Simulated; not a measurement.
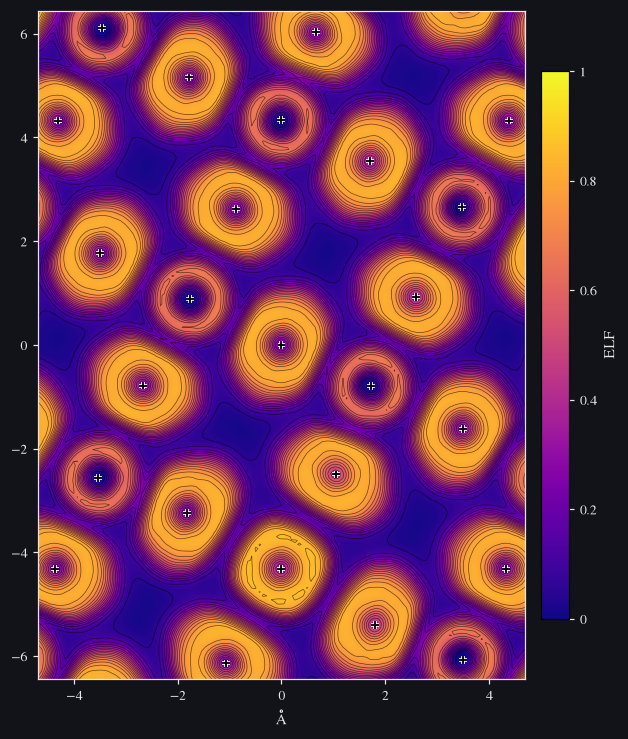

The ELF on a plane through atoms (crosses mark nuclei in the plane).

Method: DFT PBEsol, scalar-relativistic, plane waves, PAW.

Candidates:
A. Ga$_{15}$As$_{16}$Pb (cell charge −1, with a compensating background) (cell with a defect), a = 9.80 Å, b = 9.80 Å, c = 9.80 Å, α = 109.47°, β = 109.47°, γ = 109.47°. 
B. SrGa$_{15}$As$_{16}$ (cell with a defect), a = 9.80 Å, b = 9.80 Å, c = 9.80 Å, α = 109.47°, β = 109.47°, γ = 109.47°. Spin-polarised.
C. Sr$_{7}$YTi$_{6}$O$_{21}$ (cell with a defect), a = 6.74 Å, b = 8.70 Å, c = 8.70 Å, α = 113.58°, β = 104.96°, γ = 104.96°. The program warned that a starting moment wasn't kept; spin-polarised, but the moments vanished.

Which candidate gave the map?

Answer. Candidate C: Sr$_{7}$YTi$_{6}$O$_{21}$ on the (101) plane of the calculation cell, which holds Y, Ti and O. Ti–O (1.84 Å): the ELF peaks at about 0.85 in the valence shell of O, 0.6 Å from its nucleus, and is about 0.25 at the midpoint: no localised pair shows between them. Y–O (2.11 Å): the ELF peaks at about 0.85 in the valence shell of O, 0.6 Å from its nucleus, and drops to about 0.15 between the two atoms (no shared electron pair shows on this line).

Cost: 3 timed runs behind this (PBEsol relaxation; inputs of 32 to 35 atoms) needed 42 s to 3.4 min of wall time each, on 8 threads of Arm Neoverse V1. Launch command: `dft run input.yaml --threads 8 --pin off --max-ram 16384MiB --backend cpu --events-out ev --progress --plain --runs-dir out`. The hosts were shared, and the program was a development build.
